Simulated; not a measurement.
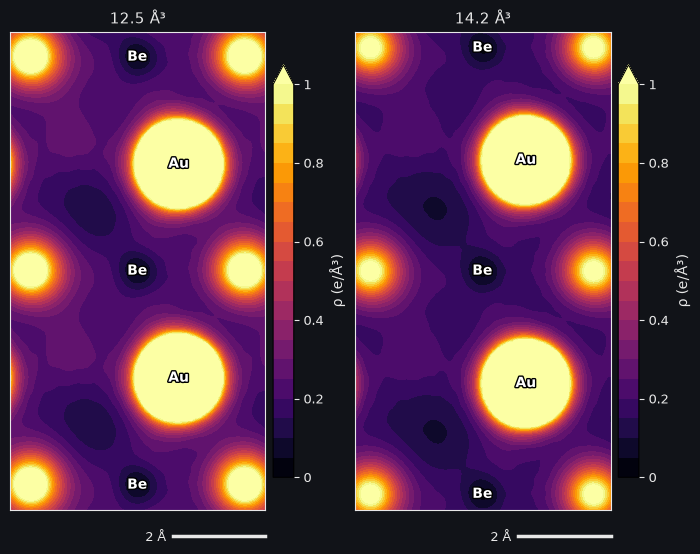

BeAu. The valence charge density (pseudo) of cells scaled evenly to different volumes (given per atom above each panel), on the (100) plane of each (indices in the axes of the cell below), at one length scale and on one colour scale.

Theory: DFT r2SCAN, scalar-relativistic, plane waves, PAW.

The density is the valence pseudo-density of a PAW calculation; it isn't the true density close to the nuclei.

The largest cell:

```cif
data_structure
_symmetry_space_group_name_H-M 'P 1'
_symmetry_Int_Tables_number 1
_cell_length_a 4.8370
_cell_length_b 4.8370
_cell_length_c 4.8370
_cell_angle_alpha 90.000
_cell_angle_beta 90.000
_cell_angle_gamma 90.000
_cell_volume 113.17
loop_
_atom_site_label
_atom_site_type_symbol
_atom_site_fract_x
_atom_site_fract_y
_atom_site_fract_z
_atom_site_occupancy
Be1 Be 0.84503 0.84503 0.84503 1
Be2 Be 0.65497 0.15497 0.34503 1
Be3 Be 0.34503 0.65497 0.15497 1
Be4 Be 0.15497 0.34503 0.65497 1
Au1 Au 0.15172 0.15172 0.15172 1
Au2 Au 0.34828 0.84828 0.65172 1
Au3 Au 0.65172 0.34828 0.84828 1
Au4 Au 0.84828 0.65172 0.34828 1
```

| volume (Å³/atom) | Be–Au contact in the plane (Å) | ρ at its midpoint (e/Å³) | pressure (GPa) | 
| --- | --- | --- | --- |
| 12.47 | 2.485 | 0.422 | 5.2 | 
| 13.63 | 2.560 | ? | ? | 
| 14.15 | 2.578 | 0.340 | −12.1 | 

Question: Estimate the missing row, and compare with the calculation.

Answer: Over the known rows ln ρ falls by 2.32 per Å of Be–Au distance (the line through the two), which gives 0.355 e/Å³ at 2.560 Å; the calculation gives 0.364 e/Å³. For the pressure, a straight line in volume between the neighbouring rows gives −6.7 GPa; the calculation gives −8.1, lower because pressure rises ever faster on compression.

Time and hardware: 3 timed runs behind this (r2SCAN relaxation; inputs of 8 atoms) took 35 to 62 s of wall time each, on 2 threads of virtual AMD Turin (Zen 5). Launch command: `dft run input.yaml --threads 2 --pin off --max-ram 5120MiB --backend cpu --events-out ev --progress --plain --runs-dir out`. The hosts were shared, so the times are rough. The program was a development build.
